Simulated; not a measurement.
B3CN3O (slab)

Input file:

```
crystal:
  lattice:
    - [2.5064380638, 0.0, 0.0]
    - [-1.2532190319, 2.1706390363, 0.0]
    - [0.0, 0.0, 26.7668480153]
  atoms:
    - { symbol: B, position: [0.3333333333, 0.6666666667, 0.3175570016] }
    - { symbol: "N", position: [0.6666666667, 0.3333333333, 0.3175570016] }
    - { symbol: B, position: [0.6666666667, 0.3333333333, 0.4411585556] }
    - { symbol: "N", position: [0.3333333333, 0.6666666667, 0.4411585556] }
    - { symbol: B, position: [0.3333333333, 0.6666666667, 0.5647601095] }
    - { symbol: "N", position: [0.6666666667, 0.3333333333, 0.5647601095] }
    - { symbol: C, position: [0.6666666667, 0.3333333333, 0.6215467733] }
    - { symbol: O, position: [0.6666666667, 0.3333333333, 0.6645103677] }
basis:
  ecutwfc: 420
kpoints:
  mp_grid: { grid: [12, 12, 1] }
hamiltonian:
  xc: pbe
  dispersion: d3bj
scf:
  occupations: { method: gaussian, width: 0.05 }
output:
  forces: true
  eigenvalues: true
  write_density: true
  write_potential: true
  elf: true
  volumetric_format: npy
relax:
  adjacent_minimum: "off"
  f_tol: 0.03
  max_steps: 70
  constraints: [{ sites: [0, 1] }]
efield:
  axis: 3
  dipole_correction: true
  ramp_width: 0.04
```

Command:

```sh
dft run input.yaml --threads 1 --pin off --max-ram 2560MiB --backend cpu --events-out ev --progress --plain --runs-dir out
```

The fields are those of the relaxed geometry.

Theory: DFT PBE+D3(BJ), scalar-relativistic, plane waves, PAW.

Predict the valence pseudo-density and electron localisation function between the atoms.

C–O (1.13 Å): ρ is about 4.1 e/Å³ halfway; the ELF peaks at about 0.85 between the atoms (inside overlapping PAW spheres, so only a guide); a multiple bond.

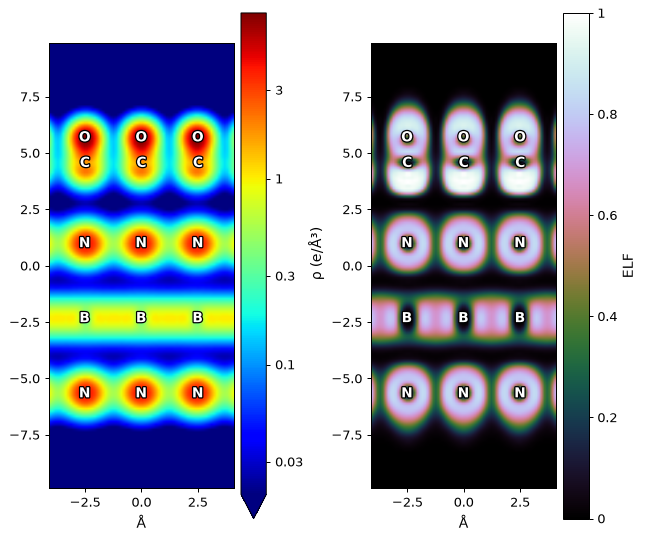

Computed valence pseudo-density and electron localisation function on the (100) plane of the calculation cell, a cut from vacuum to vacuum, in this order. Atoms just off the plane (B, 0.7 Å away and N, 0.7 Å away) can leave unmarked features too.

The PBE+D3(BJ) relaxation behind this (8 atoms in its input) took 85 s on one thread of Intel Xeon 6975P-C (Granite Rapids), with a peak memory of 0.45 GiB. The host was shared, and the program was a development build.
